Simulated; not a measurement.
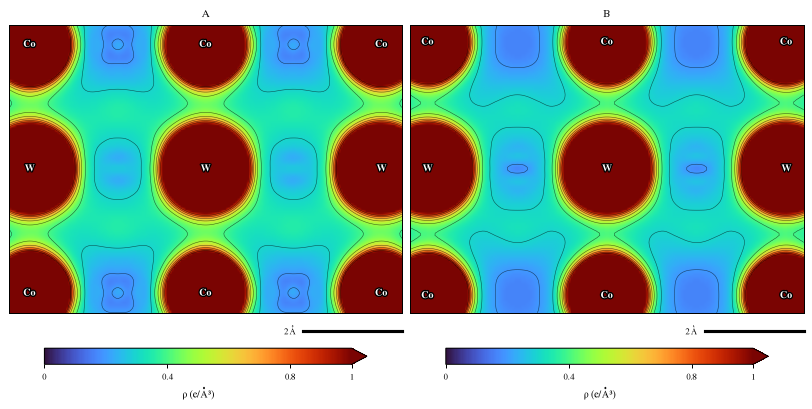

Co3W. The valence electron density of two cells that differ in size, on the (101) plane of each (indices in the axes of the calculation cell), at one length scale and on one colour scale: B has 11.9 Å³ an atom and A 11.2.

All numbers below come from DFT PBEsol, scalar-relativistic, plane waves, PAW.

Core electrons are frozen (PAW), and the valence fields are smoothed inside the atomic spheres.

The larger cell:

```
Co W
1.0
     3.62020    0.00000    0.00000
     0.00000    3.62020    0.00000
     0.00000    0.00000    3.62020
Co W
3 1
Direct
  0.50000 0.50000 0.00000
  0.50000 0.00000 0.50000
  0.00000 0.50000 0.50000
  0.00000 0.00000 0.00000
```

The smaller cell: a = 3.551 Å, b = 3.551 Å, c = 3.551 Å, α = 90.00°, β = 90.00°, γ = 90.00°.

What changes from the larger cell to the smaller?

From the larger cell to the smaller, Co–W goes from 2.56 to 2.51 Å, and the density at its midpoint from 0.41 to 0.44 e/Å³; the pressure goes from −16 to 0.0 GPa; the largest moment (Co) goes from 0.3 to 0.2 μB.

Timing: of two timed runs behind this (inputs of 4 atoms), the shorter took 16 s of wall time and the longer 47 s, on one thread of Intel Xeon 6975P-C (Granite Rapids). Of these: PBEsol single point, 16 s. The hosts were shared, and the program was a development build.
